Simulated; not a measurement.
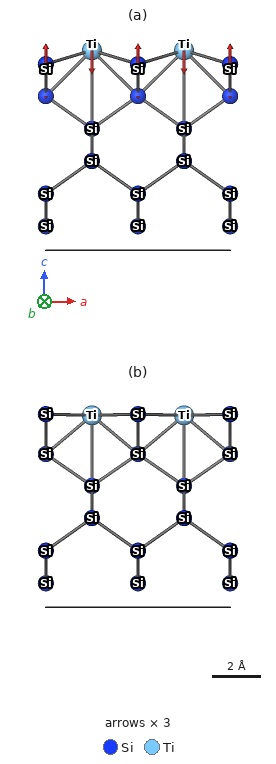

The structure of a slab of composition TiSi$_{6}$ (cut from the Fd-3m phase) before (top) and after (bottom) a constrained relaxation, at one scale. The red arrows give the displacements, 3 times their true length.

The picture is a ball-and-stick view of the 2 × 2 repeat of the cell, outlined in the plane, without the vacuum, seen along the b axis.

Case: Ti put at a hollow Si-Si site. The slab is the (1 0 0) face of Si with Ti on it. 3 atoms are held fixed.

Method: DFT PBEsol, scalar-relativistic, plane waves, PAW.

Input file:
```yaml
crystal:
  lattice:
    - [3.8417168286, 0.0, 0.0]
    - [0.0, 3.8417168286, 0.0]
    - [0.0, 0.0, 25.7912600522]
  atoms:
    - { symbol: Si, position: [0.0, 0.5, 0.3295690084] }
    - { symbol: Si, position: [0.0, 0.0, 0.3822322752] }
    - { symbol: Si, position: [0.5, 0.0, 0.4348955421] }
    - { symbol: Si, position: [0.5, 0.5, 0.4872505127] }
    - { symbol: Si, position: [0.0, 0.5, 0.5400001606] }
    - { symbol: Si, position: [0.0, 0.0, 0.5916358895] }
    - { symbol: Ti, position: [0.5, 0.5, 0.6141241277], spin: 2.0 }
basis:
  ecutwfc: 420
kpoints:
  mp_grid: { grid: [8, 8, 1] }
hamiltonian:
  xc: pbesol
scf:
  occupations: { method: gaussian, width: 0.05 }
output:
  forces: true
  eigenvalues: true
  populations: true
  write_density: true
  write_potential: true
  elf: true
  volumetric_format: npy
magnetization:
  spin_polarized: true
relax:
  adjacent_minimum: "off"
  f_tol: 0.03
  max_steps: 70
  constraints: [{ sites: [0, 1, 2] }]
efield:
  axis: 3
  dipole_correction: true
  ramp_width: 0.04
```

Run as
```bash
dft run input.yaml --threads 2 --pin off --max-ram 5120MiB --backend cpu --events-out ev --progress --plain --runs-dir out
```

**What changed between the two?**

Over 5 geometry steps the energy falls by 0.605 eV per cell of the calculation. The largest force component left free by the constraints goes from 1.7 to 0.0021 eV/Å. Ti7 moves most: 0.34 Å along the normal (−c). By element the largest moves are Ti 0.34 Å, Si 0.29 Å. The cell doesn't change. Among the contacts that change: Si4–Ti7 3.272 → 2.940 Å, Si5–Si6 2.337 → 2.541 Å, Si5–Ti7 2.710 → 2.508 Å, Si6–Ti7 2.778 → 2.717 Å. Among the angles between lasting bonds that change: Ti7–Si6–Ti7 155.9° → 177.9°, Si5–Si6–Si5 110.5° → 98.2°, Si5–Si6–Ti7 133.4° → 121.5°. The program noted that the starting moments weren't kept.

Limits of the set-up: the periodic images lie only 3.8 Å apart, so the values are limited by the cell's size.

The PBEsol relaxation behind this (7 atoms in its input) took 2.4 min of wall time on 2 threads of Intel Xeon 6975P-C (Granite Rapids), with a peak memory of 0.88 GiB. The host was shared with other jobs. The program was a development build.
